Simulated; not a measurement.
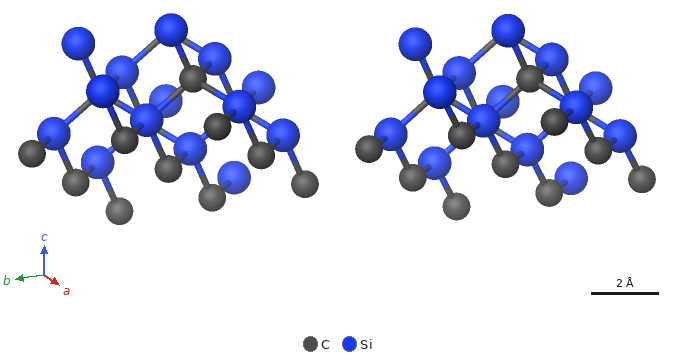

Two geometries of a slab of composition SiC (cut from the F-43m phase), drawn at one scale. One is the start of a relaxation, the other its converged end. Style: ball-and-stick. Shown: the atoms within 5.0 Å of the atom that moves most (axes of the 3 × 3 repeat of the cell, outlined in the plane, without the vacuum), from a free direction.

Theory: DFT PBE, scalar-relativistic, plane waves, PAW. (plane-wave cutoff 420 eV; k-point mesh 9 × 9 × 1; occupations gaussian; smearing width 0.05 eV; no spin polarisation; dipole correction; atoms relaxed in a fixed cell; force threshold 0.02 eV/Å; at most 60 steps)

Which one is relaxed?

The right one is the relaxed one. Case: (1 0 0) slab, atoms relaxed. The slab is the (1 0 0) face of SiC. Over 3 accepted moves (4 points after the start) the energy falls by 0.184 eV per cell of the calculation. The largest force component goes from 2 to 0.0097 eV/Å. 1 step only repeated the SCF at the same geometry. The atom that moves furthest relative to the layer's centre is a C atom (0.15 Å along the normal (+c)). Largest moves by element: C 0.15 Å, Si 0.02 Å. The lattice vectors keep their values. Near-neighbour distances that change, for instance: C–Si 1.896 → 1.802 Å, C–Si 1.896 → 1.911 Å, C–Si 1.896 → 1.883 Å. Among the angles between lasting bonds that change: Si–C–Si 109.5° → 118.5°, C–Si–C 109.5° → 118.5°, C–Si–C 109.5° → 107.4°. Cost: 4.9 min on 1 thread of Intel(R) Xeon(R) Processor @ 2.50GHz (Skylake/Cascade Lake), with other jobs on the host, peak memory 0.55 GiB.
